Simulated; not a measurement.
# Energy of GaSb along a strain of the cell

System: GaSb (2 atoms in the cell).
Method: DFT PBEsol, scalar-relativistic, plane waves, PAW, no spin polarisation.

The 5 runs differ only in the geometry, by a strain of the cell at fixed fractional positions. Against run 3, the strain is εxx = η and εyy = η. The structure derives from an entry of the Crystallography Open Database.

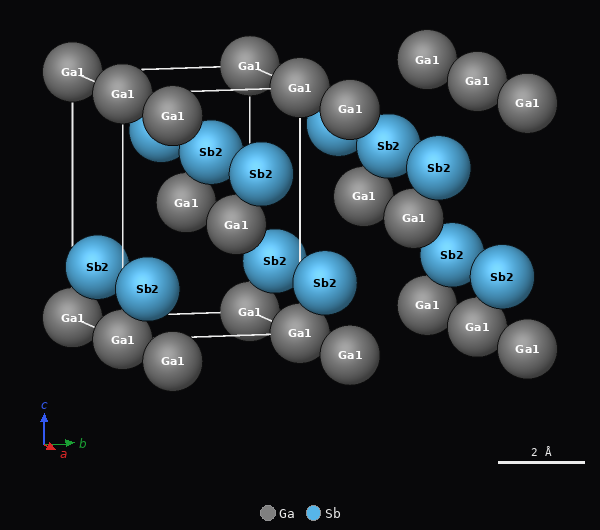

Figure 1. The structure of run 3 (spheres-only view of the cell 2 times as large as that of the calculation, set on its symmetry axes, repeated 2 × 2 × 1, seen slightly off an axis; atoms are numbered from 1 in the order of the input).

## Input of run 3
```yaml
crystal:
  lattice:
    - [0.0, 3.0556140972, 2.9028333923]
    - [3.0556140972, 0.0, 2.9028333923]
    - [3.0556140972, 3.0556140972, 0.0]
  atoms:
    - { symbol: Ga, position: [0.0, 0.0, 0.0] }
    - { symbol: Sb, position: [0.75, 0.75, 0.75] }
basis:
  ecutwfc: 420
kpoints:
  mp_grid: { grid: [18, 18, 18] }
hamiltonian:
  xc: pbesol
scf:
  occupations: { method: gaussian, width: 0.15 }
output:
  forces: true
  stress: true
  eigenvalues: true
```

Command:
```bash
dft run input.yaml --threads 2 --pin off --max-ram 5120MiB --backend cpu --events-out ev --progress --plain --runs-dir out
```

Lattice vectors (Å) and fractional positions of run 3:
```
   0.000000    3.055614    2.902833
   3.055614    0.000000    2.902833
   3.055614    3.055614    0.000000
Ga  0.000000  0.000000  0.000000
Sb  0.750000  0.750000  0.750000
```

Run 2 differs from it as follows:
```diff
-    - [0.0, 3.0556140972, 2.9028333923]
-    - [3.0556140972, 0.0, 2.9028333923]
-    - [3.0556140972, 3.0556140972, 0.0]
+    - [0.0, 2.9792237448, 2.9028333923]
+    - [2.9792237448, 0.0, 2.9028333923]
+    - [2.9792237448, 2.9792237448, 0.0]
```

## Results, with one run withheld

| run | strain parameter η (%) | free energy per atom, from the lowest run given (meV) | pressure (GPa) | gap on the mesh (eV) |
| --- | --- | --- | --- | --- |
| 1 | −5.0000 | 111.88 | 11.44 | 0.55 |
| 2 | −2.5000 | ? | ? | ? |
| 3 | 0.0000 | 5.21 | 2.95 | 0.16 |
| 4 | 2.5000 | 0.00 | 0.04 | 0.18 |
| 5 | 5.0000 | 19.35 | −2.21 | 0.01 |

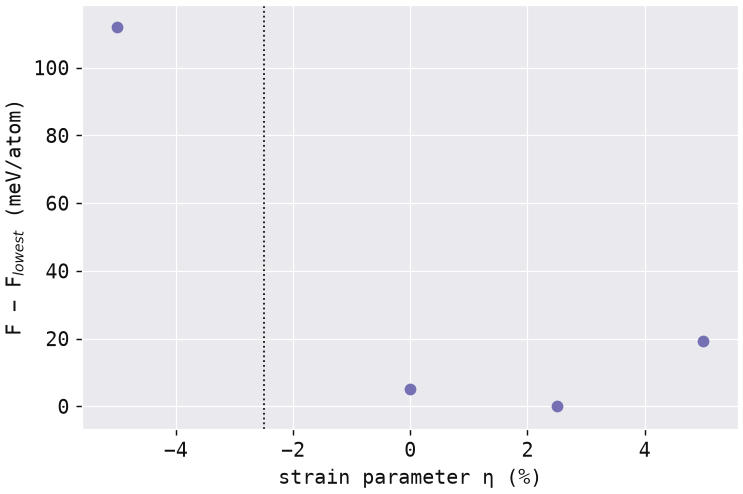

Figure 2. Free energy per atom of the runs given; the dotted line marks run 2.

Fit the runs given and predict run 2.

A quadratic polynomial in the coordinate, fitted to the 4 runs given, misses them by at most 1.64 meV per atom. With x = η − 0.6250, it reads F = 1.6371 − 6.202 x + 2.3752 x² (meV per atom). At run 2 it gives 44.21 meV per atom, and the run itself gives 40.40. The fit has its minimum at η = 1.9306 %. The gap on the mesh lies between 0.01 eV (run 5) and 0.55 eV (run 1); run 2 has 0.39 eV. These are gaps of this functional on this mesh, which can miss the band edges; they aren't the measured gap.

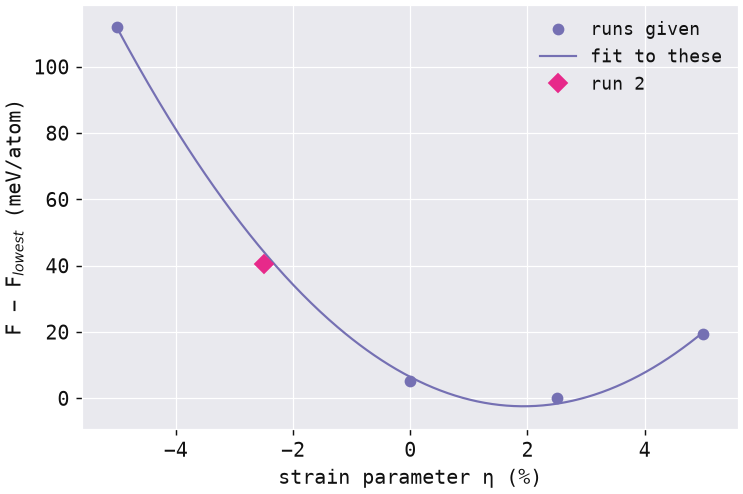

Figure 3. The fit and the withheld run.

## Output, shortened to warnings, some set-up lines, iterations and results (run 2)
```
Basis set: ecut = 420 eV, 965 PW (Γ), exchange–correlation on 60×60×60 points (8 copies of the dense FFT grid, shifted against one another)
Symmetry: 8 space group operations
k-points: 480 of 5832 (time reversal used)
Initial density: superposition of atomic densities (neutral atoms: chi_scale 0, normalization atom), corrected by the library's trained network
[...]
SCF iter   1: F=—  HF=-10151.430137 eV  |F-HF|=—  |Δ(HF+E_count)|=         —  Δρ=2.61e-3  dr2=3.94e-3  ethr=1.77e-3  ⟨swp⟩=5.1  Hψ=41901  notcnv=0
SCF iter   2: F=—  HF=-10151.427149 eV  |F-HF|=—  |Δ(HF+E_count)|=   2.99e-3  Δρ=1.23e-3  dr2=5.11e-4  ethr=1.41e-5  ⟨swp⟩=2.0  Hψ=16698  notcnv=0
SCF iter   3: F=—  HF=-10151.427288 eV  |F-HF|=—  |Δ(HF+E_count)|=   1.39e-4  Δρ=3.08e-4  dr2=4.22e-5  ethr=1.82e-6  ⟨swp⟩=2.0  Hψ=15360  notcnv=0
SCF iter   4: F=—  HF=-10151.427281 eV  |F-HF|=—  |Δ(HF+E_count)|=   7.12e-6  Δρ=1.89e-4  dr2=1.15e-5  ethr=1.51e-7  ⟨swp⟩=3.0  Hψ=15460  notcnv=0
SCF iter   5: F=—  HF=-10151.427279 eV  |F-HF|=—  |Δ(HF+E_count)|=   2.40e-6  Δρ=5.12e-5  dr2=8.35e-7  ethr=4.10e-8  ⟨swp⟩=2.0  Hψ=12960  notcnv=0
SCF iter   6: F=-10151.427279 eV  HF=-10151.427279 eV  |F-HF|=1.96e-8  |Δ(HF+E_count)|=   3.52e-7  Δρ=5.63e-6  dr2=1.36e-8  ethr=3.57e-10  ⟨swp⟩=3.7  Hψ=37497  notcnv=0
SCF 1 converged in 6 iterations: F = -10151.427279 eV  dr2 = 1.36e-8
SCF converged after 6 iterations
Free energy (F): -10151.427279 eV
Harris-Foulkes:  -10151.427279 eV  (|F-HF|=1.96e-8)
Internal energy: -10151.427260 eV  (E = F + TS)
E sigma→0 (E₀):  -10151.427269 eV
Entropy (-TS):   -0.000019 eV (-0.010 meV/atom)
Fermi energy:    9.287933 eV
--- Per-component energies (eV) ---
  E_band       = -231.258137
  E_kinetic    = 326.524013
  E_local      = -3773.360786  (includes V_loc(G=0)·N_el)
  E_nonlocal   = 790.446487
  E_hartree    = 1743.855010
  E_xc         = -207.374680
  E_vxc        = -156.559316  (∫ρ·V_xc dr)
  E_paw        = -6449.479962  (= ΣΔE_a)
  E_vpaw       = -906.015238  (= ΣTr[D̂ρ^β])
  E_aug_tail   = -0.000119  (compensation charges beyond the density's cutoff)
  E_ewald      = -2583.232058
  E_core_change = 1.194835  (= ΣΔE_core)
  E_smearing   = -0.000019  (= −TS)
  E_closure    = -0.000000  (closes the sum)
  Σ components = -10151.427279   (vs F -10151.427279, Δ=0.00e0)
--- Forces (eV/Å), atoms counted from 1 ---
  atom   1  Ga     0.00000000    -0.00000000     0.00000000
  atom   2  Sb    -0.00000000     0.00000000    -0.00000000
  max |Σ_I F_I| component: 1.39e-17 eV/Å
--- Stress (GPa, compression-positive) ---
        6.331540      -0.000000      -0.000000
       -0.000000       6.331540      -0.000000
       -0.000000      -0.000000       7.415235
  P = ⅓ Tr σ = 6.6928 GPa (66.928 kbar)
```

Timing: 5 timed runs behind this (PBEsol single point; inputs of 2 atoms) needed 3.5 to 11 s of wall time each (median 8.6 s), on 2 threads of Intel Xeon 6975P-C (Granite Rapids). The hosts were shared, and the program was a development build.
